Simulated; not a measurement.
System: Ti₂O, space group P-3m1 (No. 164).

Starting cell:
```
CELL_PARAMETERS angstrom
2.95332 0.00000 0.00000
-1.47666 2.55765 0.00000
0.00000 0.00000 4.72922
ATOMIC_POSITIONS crystal
Ti 0.66667 0.33333 0.26209
Ti 0.33333 0.66667 0.73791
O 0.00000 0.00000 0.00000
```

Method: mode Grüneisen parameters, minus d ln(frequency) over d ln(volume), from cells at 0.98 and 1.02 times the rest volume with shape and atoms relaxed, modes matched by rank; plane waves with PAW datasets, Γ-centred k mesh. Level: PBEsol, no spin polarisation.

wave cutoff 420 eV; k mesh 18×18×10; occupations Fermi–Dirac; smearing width 0.15 eV; phonon method linear response; q mesh 1×1×1.

Describe the result: the mode Grüneisen parameters against frequency.

They run from 1.72 to 2.16; none is negative, so every mode shown stiffens under compression.

| at | frequency (cm⁻¹) | γ |
| --- | --- | --- |
| (0 0 0) | 159.4 | 2.16 |
| (0 0 0) | 159.4 | 2.16 |
| (0 0 0) | 298.2 | 2.00 |
| (0 0 0) | 443.8 | 1.72 |
| (0 0 0) | 443.8 | 1.72 |
| (0 0 0) | 503.6 | 1.74 |

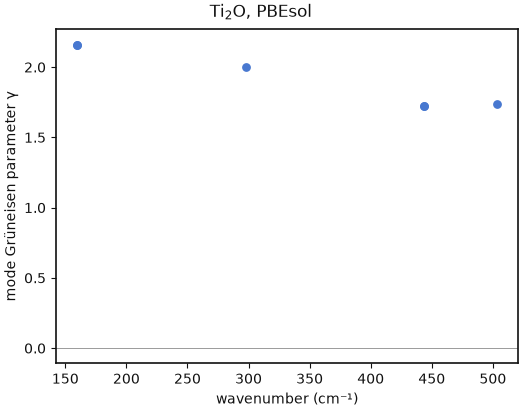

Limits of the calculation: bands taken in; metal sensitive to the k mesh; no spin polarisation, a magnetic state may lie lower.

Wall times: PBEsol cell relaxation (3 atoms), 27 s on 2 threads; PBEsol fixed-volume relaxation (2 runs, 3 atoms), 68 s to 1.7 min each on one thread; PBEsol phonon run (3 runs), 5.5 to 9.8 min each on one thread. They ran on various AMD EPYC, Arm Neoverse and Intel Xeon processors. This isn't a like-for-like benchmark. The hosts were shared, and the program was a development build.
